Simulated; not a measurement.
# Run report: In27P26Se (charge +1), field-gradient calculation (part 1 of 3)

System: In27P26Se (defect cell, 54 atoms in the cell, total charge +1).
Method: DFT, PBE, plane waves, PAW, spin-polarised.

The structure derives from an entry of the Crystallography Open Database. Some settings of this run were made unusual or wrong on purpose.

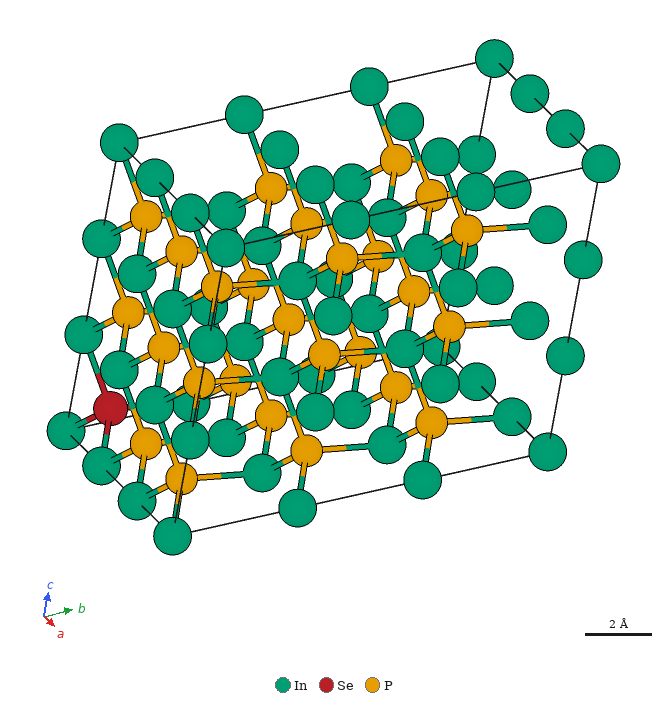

*The structure as given in the input (ball-and-stick view of the cell of the calculation, seen slightly off an axis).*

Near neighbours in the crystal (not all of them lie inside the picture): In has 3 P at 2.54 Å and 1 Se at 2.54 Å; In has 4 P at 2.54 Å; Se has 4 In at 2.54 Å; P has 4 In at 2.54 Å.

## The input
```yaml
crystal:
  lattice:
    - [0.0, 8.7915, 8.7915]
    - [8.7915, 0.0, 8.7915]
    - [8.7915, 8.7915, 0.0]
  atoms:
    - { symbol: In, position: [0.0, 0.0, 0.0] }
    - { symbol: In, position: [0.0, 0.0, 0.3333333333] }
    - { symbol: In, position: [0.0, 0.0, 0.6666666667] }
    - { symbol: In, position: [0.0, 0.3333333333, 0.0] }
    - { symbol: In, position: [0.0, 0.3333333333, 0.3333333333] }
    - { symbol: In, position: [0.0, 0.3333333333, 0.6666666667] }
    - { symbol: In, position: [0.0, 0.6666666667, 0.0] }
    - { symbol: In, position: [0.0, 0.6666666667, 0.3333333333] }
    - { symbol: In, position: [0.0, 0.6666666667, 0.6666666667] }
    - { symbol: In, position: [0.3333333333, 0.0, 0.0] }
    - { symbol: In, position: [0.3333333333, 0.0, 0.3333333333] }
    - { symbol: In, position: [0.3333333333, 0.0, 0.6666666667] }
    - { symbol: In, position: [0.3333333333, 0.3333333333, 0.0] }
    - { symbol: In, position: [0.3333333333, 0.3333333333, 0.3333333333] }
    - { symbol: In, position: [0.3333333333, 0.3333333333, 0.6666666667] }
    - { symbol: In, position: [0.3333333333, 0.6666666667, 0.0] }
    - { symbol: In, position: [0.3333333333, 0.6666666667, 0.3333333333] }
    - { symbol: In, position: [0.3333333333, 0.6666666667, 0.6666666667] }
    - { symbol: In, position: [0.6666666667, 0.0, 0.0] }
    - { symbol: In, position: [0.6666666667, 0.0, 0.3333333333] }
    - { symbol: In, position: [0.6666666667, 0.0, 0.6666666667] }
    - { symbol: In, position: [0.6666666667, 0.3333333333, 0.0] }
    - { symbol: In, position: [0.6666666667, 0.3333333333, 0.3333333333] }
    - { symbol: In, position: [0.6666666667, 0.3333333333, 0.6666666667] }
    - { symbol: In, position: [0.6666666667, 0.6666666667, 0.0] }
    - { symbol: In, position: [0.6666666667, 0.6666666667, 0.3333333333] }
    - { symbol: In, position: [0.6666666667, 0.6666666667, 0.6666666667] }
    - { symbol: Se, position: [0.0833333333, 0.0833333333, 0.0833333333] }
    - { symbol: P, position: [0.0833333333, 0.0833333333, 0.4166666667] }
    - { symbol: P, position: [0.0833333333, 0.0833333333, 0.75] }
    - { symbol: P, position: [0.0833333333, 0.4166666667, 0.0833333333] }
    - { symbol: P, position: [0.0833333333, 0.4166666667, 0.4166666667] }
    - { symbol: P, position: [0.0833333333, 0.4166666667, 0.75] }
    - { symbol: P, position: [0.0833333333, 0.75, 0.0833333333] }
    - { symbol: P, position: [0.0833333333, 0.75, 0.4166666667] }
    - { symbol: P, position: [0.0833333333, 0.75, 0.75] }
    - { symbol: P, position: [0.4166666667, 0.0833333333, 0.0833333333] }
    - { symbol: P, position: [0.4166666667, 0.0833333333, 0.4166666667] }
    - { symbol: P, position: [0.4166666667, 0.0833333333, 0.75] }
    - { symbol: P, position: [0.4166666667, 0.4166666667, 0.0833333333] }
    - { symbol: P, position: [0.4166666667, 0.4166666667, 0.4166666667] }
    - { symbol: P, position: [0.4166666667, 0.4166666667, 0.75] }
    - { symbol: P, position: [0.4166666667, 0.75, 0.0833333333] }
    - { symbol: P, position: [0.4166666667, 0.75, 0.4166666667] }
    - { symbol: P, position: [0.4166666667, 0.75, 0.75] }
    - { symbol: P, position: [0.75, 0.0833333333, 0.0833333333] }
    - { symbol: P, position: [0.75, 0.0833333333, 0.4166666667] }
    - { symbol: P, position: [0.75, 0.0833333333, 0.75] }
    - { symbol: P, position: [0.75, 0.4166666667, 0.0833333333] }
    - { symbol: P, position: [0.75, 0.4166666667, 0.4166666667] }
    - { symbol: P, position: [0.75, 0.4166666667, 0.75] }
    - { symbol: P, position: [0.75, 0.75, 0.0833333333] }
    - { symbol: P, position: [0.75, 0.75, 0.4166666667] }
    - { symbol: P, position: [0.75, 0.75, 0.75] }
total_charge: 1
kpoints:
  mp_grid: { grid: [2, 2, 2] }
scf:
  occupations: { method: fermi_dirac, width: 0.01 }
  max_iter: 50
hamiltonian:
  xc: pbe
  pseudopotentials: { kind: paw }
output:
  forces: true
  stress: true
  populations: true
  efg: { quadrupole_moments_barn: { In: 0.772 }, contact_densities: true }
magnetization:
  spin_polarized: true
  initial_magnetization: 1
```

Hardware: 4 threads of AMD EPYC (Zen 4), 16 GiB of memory available, shared host.

Command:
```bash
dft run input.yaml --threads 4 --pin off --max-ram 8192MiB --backend cpu --events-out ev --progress --plain --runs-dir out
```

## What the program printed
```
In: output.efg is read without spin–orbit coupling, which moves field gradients at and beside such atoms by some per cent and up to a factor of two; PAW files take it under magnetization.noncollinear and magnetization.spin_orbit
Engine: dft, x86_64-unknown-linux-gnu
Pseudopotentials: kind: paw
Pseudopotential: In, paw, valence charge 13, recommended cutoff 420 eV (normal), In.paw
Pseudopotential: Se, paw, valence charge 16, recommended cutoff 420 eV (normal), Se.paw
Pseudopotential: P, paw, valence charge 5, recommended cutoff 420 eV (normal), P.paw
Functional definition: PBE
  parameter kappa = 0.804
  parameter beta = 0.06672455060314922
  exchange = pbe_x(kappa = kappa, mu = beta*pi^2/3)
  correlation = pbe_c(beta = beta)
Crystal: 54 atoms, lattice volume = 1358.998 Å³
Basis set: ecut = 420 eV, 26469 PW (Γ), exchange–correlation on 180×180×180 points (8 copies of the dense FFT grid, shifted against one another)
Bands: 303, of which v1, the nominal top of the filled ones, is band 248 counted from 1 (247 counted from 0)
Symmetry: 24 space group operations
Space group: F-43m (ITA 216), of the structure as read, at distance tolerance 1.1e-4 Å
Magnetic group: BNS 216.74 (UNI 1576), of the structure as read, at distance tolerance 1.1e-4 Å
k-points: 3 of 8
Non-local potential: In, projectors of the file, l = 0: 2, l = 1: 2, l = 2: 2, l = 3: 2
Non-local potential: Se, projectors of the file, l = 0: 2, l = 1: 2, l = 2: 3, l = 3: 1
Non-local potential: P, projectors of the file, l = 0: 2, l = 1: 2, l = 2: 2
PAW form: soft (Blöchl's): semilocal exchange-correlation on the pseudo side does not see the compensation charge
PAW one-centre angular grid: In, 590 points (default); XC on 64 Gauss nodes
PAW one-centre angular grid: Se, 590 points (default); XC on 64 Gauss nodes
PAW one-centre angular grid: P, 110 points (default); XC on 64 Gauss nodes
Initial density: superposition of atomic densities (chi_scale 0.1, normalization cell, long waves kept (reshape's long-wave potential 0.25 eV rms))
Starting moments: Σ|m| = 1 μB on 54 of 54 sites
Initial wavefunctions: pseudopotential atomic-orbital guess
Functional: x = pbe(κ = 0.804, μ = 0.2195149727645171), c = pbe(β = 0.06672455060314922)
SCF iter   1: F=—  HF=-176291.589154 eV  |F-HF|=—  |Δ(HF+E_count)|=         —  Δρ=2.14e-2 (↑2.11e-2 ↓2.14e-2)  dr2=5.64e1  dr2_m=9.83e-3  M=1.000 μB ∫|m|=1.007 μB  β_m=1.00  ethr=3.10e-3  ⟨swp⟩=8.0  Hψ=8408  notcnv=0
preconditioner: auto → Resta (q_TF=auto, 2.306 Å⁻¹)  ε∞=3.9  [insulator: Δε(μ)=0.084 eV  Ē_g=12.985 eV  σ=0.010 eV  W_gap=0.75  n_scr=282 (ndim 8)  ℏωp=22.2 eV  f_vac=0.000  D(μ)=20.33/eV (n_scr^D=112)  ε∞_Penn≈3.9]
spin=Collinear: Resta preconditioning applied to the charge; magnetization (m = ρ↑ − ρ↓) channel mixes plain (no charge-response kernel on spin).
SCF iter   2: F=—  HF=-176282.750588 eV  |F-HF|=—  |Δ(HF+E_count)|=         —  Δρ=1.43e-2 (↑1.43e-2 ↓1.43e-2)  dr2=1.92e1  dr2_m=5.92e-3  M=0.000 μB ∫|m|=0.103 μB  β_m=0.30  ethr=3.10e-3  ⟨swp⟩=3.0  Hψ=2576  notcnv=0  defer=280
Mixer restart at iter 2: flushing history
SCF iter   3: F=—  HF=-176279.778293 eV  |F-HF|=—  |Δ(HF+E_count)|=    2.97e0  Δρ=1.02e-2 (↑1.02e-2 ↓1.02e-2)  dr2=8.24e0  dr2_m=3.16e-3  M=0.000 μB ∫|m|=0.074 μB  β_m=0.30  ethr=3.10e-3  ⟨swp⟩=4.3  Hψ=2686  notcnv=0  defer=280
SCF iter   4: F=—  HF=-176278.066014 eV  |F-HF|=—  |Δ(HF+E_count)|=    1.71e0  Δρ=3.64e-3 (↑3.60e-3 ↓3.64e-3)  dr2=6.69e-1  dr2_m=1.67e-3  M=0.000 μB ∫|m|=0.055 μB  β_m=0.30  ethr=1.66e-3  ⟨swp⟩=4.3  Hψ=2598  notcnv=0  defer=286
SCF iter   5: F=—  HF=-176278.064818 eV  |F-HF|=—  |Δ(HF+E_count)|=   1.20e-3  Δρ=9.81e-4 (↑9.81e-4 ↓9.72e-4)  dr2=5.12e-2  dr2_m=8.64e-4  M=0.000 μB ∫|m|=0.042 μB  β_m=0.30  ethr=1.35e-4  ⟨swp⟩=3.0  Hψ=3500  notcnv=0  defer=286
SCF iter   6: F=—  HF=-176278.083777 eV  |F-HF|=—  |Δ(HF+E_count)|=   1.90e-2  Δρ=7.38e-4 (↑7.38e-4 ↓7.38e-4)  dr2=2.35e-2  dr2_m=4.57e-4  M=0.000 μB ∫|m|=0.033 μB  β_m=0.30  ethr=1.03e-5  ⟨swp⟩=3.5  Hψ=3098  notcnv=0  defer=286
SCF iter   7: F=—  HF=-176278.105294 eV  |F-HF|=—  |Δ(HF+E_count)|=   2.15e-2  Δρ=3.13e-4 (↑2.81e-4 ↓3.13e-4)  dr2=3.46e-3  dr2_m=2.40e-4  M=0.000 μB ∫|m|=0.026 μB  β_m=0.30  ethr=4.73e-6  ⟨swp⟩=3.3  Hψ=3114  notcnv=0  defer=286
SCF iter   8: F=—  HF=-176278.108460 eV  |F-HF|=—  |Δ(HF+E_count)|=   3.17e-3  Δρ=1.56e-4 (↑1.41e-4 ↓1.56e-4)  dr2=9.92e-4  dr2_m=1.28e-4  M=0.000 μB ∫|m|=0.020 μB  β_m=0.30  ethr=6.98e-7  ⟨swp⟩=2.5  Hψ=3067  notcnv=0  defer=286
Mixer restart at iter 8: flushing history
spin-set hold released at iteration 8 (site moments contracting): the magnetisation degrees of freedom join the quasi-Newton model from the next iteration; the mixer history was flushed
SCF iter   9: F=—  HF=-176278.108546 eV  |F-HF|=—  |Δ(HF+E_count)|=   8.64e-5  Δρ=1.07e-4 (↑9.48e-5 ↓1.07e-4)  dr2=3.26e-4  dr2_m=6.81e-5  M=0.000 μB ∫|m|=0.015 μB  β_m=0.52  ethr=2.00e-7  ⟨swp⟩=2.3  Hψ=2404  notcnv=0  defer=286
SCF iter  10: F=—  HF=-176278.108904 eV  |F-HF|=—  |Δ(HF+E_count)|=   3.58e-4  Δρ=3.45e-5 (↑3.00e-5 ↓3.45e-5)  dr2=3.38e-5  dr2_m=5.80e-6  M=0.000 μB ∫|m|=0.006 μB  β_m=0.75  ethr=6.58e-8  ⟨swp⟩=2.0  Hψ=2988  notcnv=0  defer=286
SCF iter  11: F=—  HF=-176278.109612 eV  |F-HF|=—  |Δ(HF+E_count)|=   7.08e-4  Δρ=6.70e-6 (↑6.70e-6 ↓6.38e-6)  dr2=5.10e-6  dr2_m=3.81e-8  M=0.000 μB ∫|m|=0.001 μB  β_m=0.77  ethr=6.82e-9  ⟨swp⟩=3.0  Hψ=3283  notcnv=0  defer=286
SCF iter  12: F=—  HF=-176278.109619 eV  |F-HF|=—  |Δ(HF+E_count)|=   6.53e-6  Δρ=3.11e-6 (↑3.11e-6 ↓2.55e-6)  dr2=5.96e-7  dr2_m=3.16e-8  M=0.000 μB ∫|m|=0.000 μB  β_m=0.89  ethr=1.03e-9  ⟨swp⟩=2.7  Hψ=3057  notcnv=0  defer=286
SCF iter  13: F=—  HF=-176278.109620 eV  |F-HF|=—  |Δ(HF+E_count)|=   8.45e-7  Δρ=9.16e-7 (↑6.67e-7 ↓9.16e-7)  dr2=3.62e-8  dr2_m=1.23e-9  M=0.000 μB ∫|m|=0.000 μB  β_m=0.80  ethr=2.02e-11  ⟨swp⟩=15.0  Hψ=11050  notcnv=0
SCF iter  14: F=-176278.109620 eV  HF=-176278.109620 eV  |F-HF|=9.31e-10  |Δ(HF+E_count)|=   1.15e-8  Δρ=2.60e-7 (↑2.49e-7 ↓2.60e-7)  dr2=2.61e-9  dr2_m=3.01e-10  M=0.000 μB ∫|m|=0.000 μB  ethr=7.30e-12  ⟨swp⟩=3.3  Hψ=4864  notcnv=0
SCF 1 converged in 14 iterations: F = -176278.109620 eV  dr2 = 2.61e-9
  greatest PAW one-centre occupation: 1.000 electrons in one spin orbital (limit 2), on the Se atom at site 27 (counted from 0), in its partial waves of l = 2
```

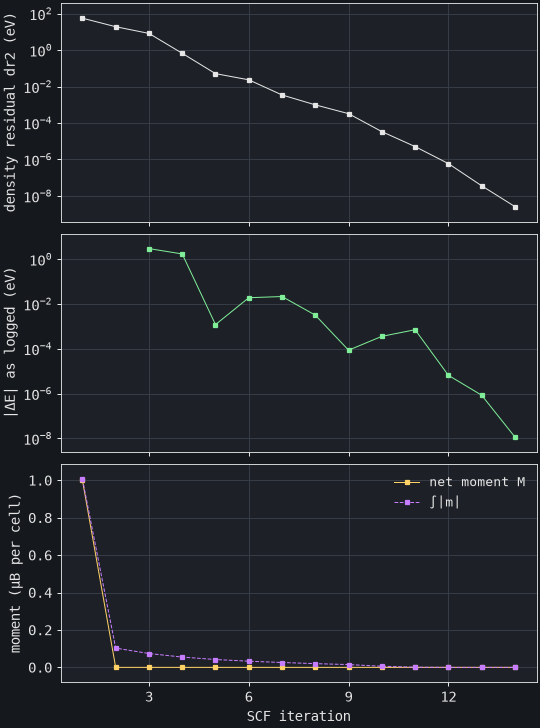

*Convergence of the self-consistent field: density residual dr2, size of the energy change and magnetic moment against the SCF iteration.*

The residual falls at every step. The net moment goes from 1.0 to 0.0 μB per cell, and ∫|m| falls to zero.

```
WARN: the starting moments were not kept: the SCF closed with an absolute magnetisation of 8.2e-5 μB, where they sum to 1 μB in size (54 sites). That is at most 0.1 of that sum. Measured as dr2_m measures the in/out step, that magnetisation stands 4.7e-11 eV from none, at or under the dr2_threshold of 1.0e-7 eV: it is no larger than a step whose dr2_m would equal this threshold. The system may hold no moment; this SCF shows only that its start led to no more than that. To try another start: raise the starting moments (crystal.atoms[].spin, magnetization.per_species, magnetization.initial_magnetization, or on a non-collinear deck that types none of these the spinor_matrix: blocks that start its atoms; where the total moment is fixed, keep their sum and leave initial_magnetization as it is; typed ones take the place of any that the run laid by itself, positive ones on a crystal's lanthanoids without a Hubbard term where scf.initial_density.shell_occupations: [] is typed) or, if the notice of its spin-set hold's release reads "site moments contracting" or "site moments show no strong build", lengthen the hold (scf.mixing.spin_hold: { on: { confirm: 4 } }). Each may lead to a state that holds a moment. A second SCF, from the converged charge density, with the starting moments and any scf.initial_density.shell_occupations laid on it anew, would have followed, and was not run: the deck does not ask for one (magnetization.retry_lost_moments is false, the default). To let it run, set magnetization.retry_lost_moments: true and run the deck again, where that key's refused combinations let it; where memory then withholds it, that run's warning says so.
SCF converged after 14 iterations
Magnetization: 0.0000 μB (248.0000 up, 248.0000 down)
Absolute magnetization: 0.0001 μB (∫|ρ↑−ρ↓|, with the PAW one-centre terms)
Spin contamination: 0.0000 ħ² per cell (⟨S²⟩ above its minimum at these occupations)
Per-site moments (μB) at R_I (Å): [(6.940610297567841e-7, 1.04687857128381), (6.940610297695782e-7, 1.04687857128381), (2.1355038858419503e-7, 1.0468785712838087), (6.940610297608856e-7, 1.04687857128381), (1.3274050345915277e-7, 1.0468785713884976), (1.3274050339250616e-7, 1.0468785713884974), (2.1355038835449658e-7, 1.0468785712838087), (1.3274050314722497e-7, 1.0468785713884974), (2.1355038838745024e-7, 1.046878571283809), (6.940610297284353e-7, 1.04687857128381), (1.3274050340387283e-7, 1.0468785713884976), (1.3274050331277576e-7, 1.0468785713884974), (1.327405035455832e-7, 1.0468785713884976), (5.8755918193377655e-8, 1.0468785715978732), (1.3274050341587926e-7, 1.0468785713884978), (1.3274050315554604e-7, 1.0468785713884974), (1.3274050318274607e-7, 1.046878571388498), (-3.0088281493921116e-8, 1.04687857128381), (2.1355038855518841e-7, 1.0468785712838087), (1.3274050332598334e-7, 1.0468785713884974), (2.1355038854919698e-7, 1.046878571283809), (1.32740503393661e-7, 1.0468785713884974), (1.3274050342779005e-7, 1.046878571388498), (-3.008828126906575e-8, 1.04687857128381), (2.1355038842694734e-7, 1.046878571283809), (-3.008828150995692e-8, 1.04687857128381), (-3.00882815822735e-8, 1.04687857128381), (-3.5030348773171693e-6, 1.04687857128381), (-1.367513708002834e-6, 1.04687857128381), (-1.367513707972264e-6, 1.0468785712838087), (-1.3675137078190937e-6, 1.04687857128381), (-4.179053358415051e-7, 1.0468785714931854), (-1.3675137079881316e-6, 1.0468785712838098), (-1.3675137078755414e-6, 1.0468785712838087), (-1.3675137080209833e-6, 1.0468785712838098), (2.8515662283763e-7, 1.046878571283809), (-1.367513707873814e-6, 1.04687857128381), (-4.179053358923188e-7, 1.0468785714931854), (-1.3675137080892644e-6, 1.0468785712838098), (-4.1790533594743783e-7, 1.0468785714931854), (-4.179053357832253e-7, 1.0468785714931854), (2.150560437896655e-7, 1.0468785713884976), (-1.3675137080181195e-6, 1.0468785712838098), (2.1505604376645096e-7, 1.0468785713884976), (2.1505604386074748e-7, 1.0468785713884974), (-1.3675137077935122e-6, 1.0468785712838087), (-1.3675137080832521e-6, 1.0468785712838098), (2.85156622848477e-7, 1.046878571283809), (-1.367513708001082e-6, 1.0468785712838098), (2.1505604378729207e-7, 1.0468785713884976), (2.1505604394826663e-7, 1.0468785713884974), (2.851566227603059e-7, 1.046878571283809), (2.1505604381117565e-7, 1.0468785713884974), (2.851566228740007e-7, 1.04687857128381)]
```
